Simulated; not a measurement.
System: Ba₂N, space group R-3m (No. 166).

Starting cell:
```yaml
crystal:
  lattice:
    - [1.99540, 1.15204, 7.35967]
    - [-1.99540, 1.15204, 7.35967]
    - [0.00000, -2.30409, 7.35967]
  atoms:
    - { symbol: Ba, position: [0.26690, 0.26690, 0.26690] }
    - { symbol: Ba, position: [0.73310, 0.73310, 0.73310] }
    - { symbol: N, position: [0.00000, 0.00000, 0.00000] }
```

Method: volume and cell lengths of one structure relaxed by several density functionals; plane waves with PAW datasets, Γ-centred k mesh. All runs: no spin polarisation.

- occupations: Gaussian
- smearing width: 0.1 eV

The space group named is that of the starting cell.

What does the calculation give for the volume by functional? The cases: PBEsol; PBE; PBE+D3(BJ).

PBEsol gives 33.29 Å³/atom, PBE+D3(BJ) 33.68 Å³/atom and PBE 35.44 Å³/atom.

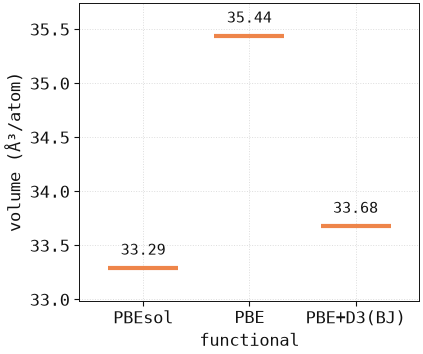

Limits of the calculation: no spin polarisation, a magnetic state may lie lower.

Cost: 3 of the runs behind this (inputs of 3 atoms) took 75 s to 3 min of wall time each, on one thread of Intel Xeon 6975P-C (Granite Rapids), where recorded. Some hosts were shared with other jobs. The program was a development build.
